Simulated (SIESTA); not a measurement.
## A series of single points on CoSi2

System: CoSi2 (Fm-3m, 3 atoms in the cell).
Method: Kohn-Sham DFT of a periodic cell, PBEsol, PseudoDojo 0.4 standard, converted to PSML, spin-polarised (SIESTA 5.4.2).

The 7 runs differ only in the geometry, by an even scaling of the cell at fixed fractional positions. The structure derives from an entry of the Crystallography Open Database.

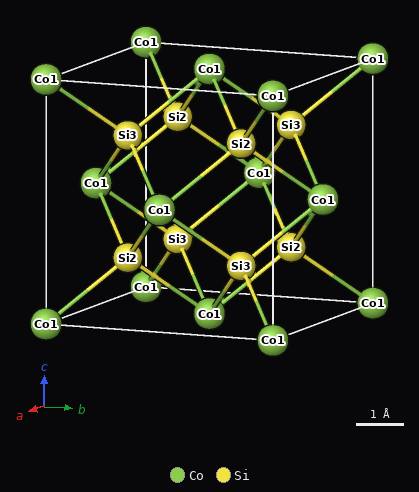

Figure 1. The structure of run 4 (ball-and-stick view of the cell 4 times as large as that of the calculation, set on its symmetry axes, seen slightly off an axis; atoms are numbered from 1 in the order of the input). An atom can appear more than once, as a periodic image.

## Input of run 4
```
SystemName                      CoSi2
SystemLabel                     CoSi2
NumberOfSpecies                 2
NumberOfAtoms                   3
%block ChemicalSpeciesLabel
  1  27 Co
  2  14 Si
%endblock ChemicalSpeciesLabel

LatticeConstant                 1.0 Ang
%block LatticeVectors
     0.0000000000     2.6780000000     2.6780000000
     2.6780000000     0.0000000000     2.6780000000
     2.6780000000     2.6780000000     0.0000000000
%endblock LatticeVectors
AtomicCoordinatesFormat         Fractional
%block AtomicCoordinatesAndAtomicSpecies
     0.0000000000     0.0000000000     0.0000000000  1  Co
     0.7500000000     0.7500000000     0.7500000000  2  Si
     0.2500000000     0.2500000000     0.2500000000  2  Si
%endblock AtomicCoordinatesAndAtomicSpecies

%block kgrid.MonkhorstPack
    9   0   0  0.0
    0   9   0  0.0
    0   0   9  0.0
%endblock kgrid.MonkhorstPack
XC.Functional                   GGA
XC.Authors                      PBEsol
PAO.BasisSize                   DZP
PAO.EnergyShift                 0.003 Ry
Mesh.Cutoff                     800 Ry
Spin                            polarized
%block DM.InitSpin
    1   2.000
    2   0.000
    3   0.000
%endblock DM.InitSpin
OccupationFunction              FD
ElectronicTemperature           0.05 eV
MaxSCFIterations                200
SCF.MustConverge                false
SCF.Mixer.Method                Pulay
SCF.Mixer.Weight                0.1
SCF.Mixer.History               10
SCF.DM.Tolerance                5.0e-05
SCF.H.Tolerance                 1.0e-03 eV
WriteForces                     true
Charge.Mulliken                 end
Charge.Hirshfeld                end
Charge.Voronoi                  end
SaveRho                         true
SaveElectrostaticPotential      true
%block PAO.Basis
  Co 5
  n=3 0 2
    2.527 0.000
  n=4 0 2
    7.312 0.000
  n=3 1 2
    2.827 0.000
  n=4 1 1
    7.312
  n=3 2 2
    4.649 0.000
%endblock PAO.Basis
```

Command:
```bash
siesta < CoSi2.fdf > CoSi2.out 2>&1
```

Run 6 has the same physical settings and fractional positions; its lattice vectors (Å) are:
```
   0.000000    2.713241    2.713241
   2.713241    0.000000    2.713241
   2.713241    2.713241    0.000000
```

## Results, with one run withheld

```csv
run,volume per atom (Å³),"free energy per atom, from the lowest run given (meV)",pressure (GPa)
1,12.036,15.57,9.61
2,12.292,4.14,4.81
3,12.548,0.00,0.50
4,12.804,2.47,−3.40
5,13.060,10.76,−6.88
6,13.316,?,?
7,13.572,42.42,−12.69
```

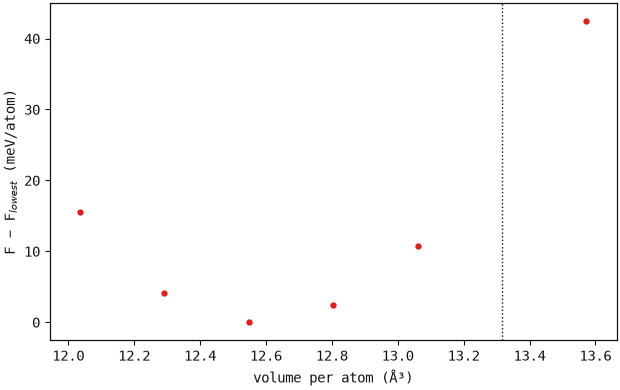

Figure 2. Free energy per atom of the runs given; the dotted line marks run 6.

Fit the runs given and predict run 6.

A cubic polynomial in V^(−2/3) (the Birch–Murnaghan form), fitted to the 6 runs given, misses them by at most 0.02 meV per atom. With x = V^(−2/3) − 0.18369 Å⁻², it reads F = 0.75237 − 1256 x + 5.1004e+05 x² + 8.514e+05 x³ (meV per atom). At run 6 it gives 24.26 meV per atom, and the run itself gives 24.26. The slope of the fit gives a pressure −dF/dV of −9.96 GPa there, and the run prints −9.93 GPa. The fit has its minimum at 12.576 Å³ per atom, where V d²F/dV² gives 199 GPa: the bulk modulus at this level, since symmetry fixes the shape and the positions.

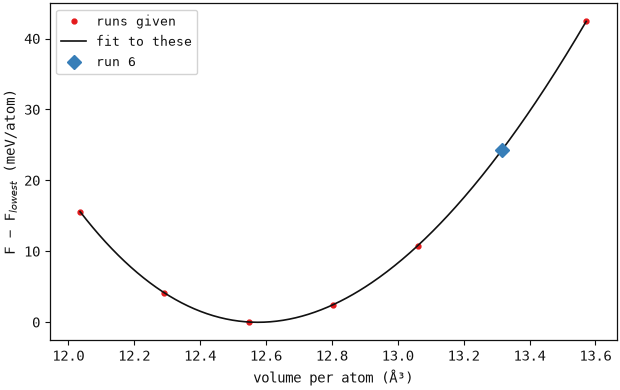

Figure 3. The fit and the withheld run.

## Some lines of the output (run 6)
```
[...]
outcell: Cell volume (Ang**3)        :     39.9480
stepf: Fermi-Dirac step function
siesta: Etot    =     -4386.665839
siesta: FreeEng =     -4386.682296
        iscf     Eharris(eV)        E_KS(eV)     FreeEng(eV)     dDmax    Ef(eV) dHmax(eV)
siesta: E_KS(eV) =            -4390.0238
siesta: E_KS - E_eggbox =     -4390.0238
siesta: Etot    =     -4390.023828
siesta: FreeEng =     -4390.034273
siesta:         Fermi =      -6.119073
siesta: Cell volume =         39.948001 Ang**3
    Orbital volume contribution        =           3.097487 eV
```

Notes: Points of doubt noted for this run: mulliken charges of long orbitals. With a small basis of atomic orbitals these values can differ much from converged plane-wave results.

Cost: 7 timed runs behind this (PBEsol single point; inputs of 3 atoms) took 2.4 to 3 min of wall time each (median 2.8 min), on one thread of Intel Xeon 6975P-C (Granite Rapids). Launch command of the longest: `siesta CoSi2.fdf > CoSi2.out 2>&1`. The hosts were shared, so the times are rough.
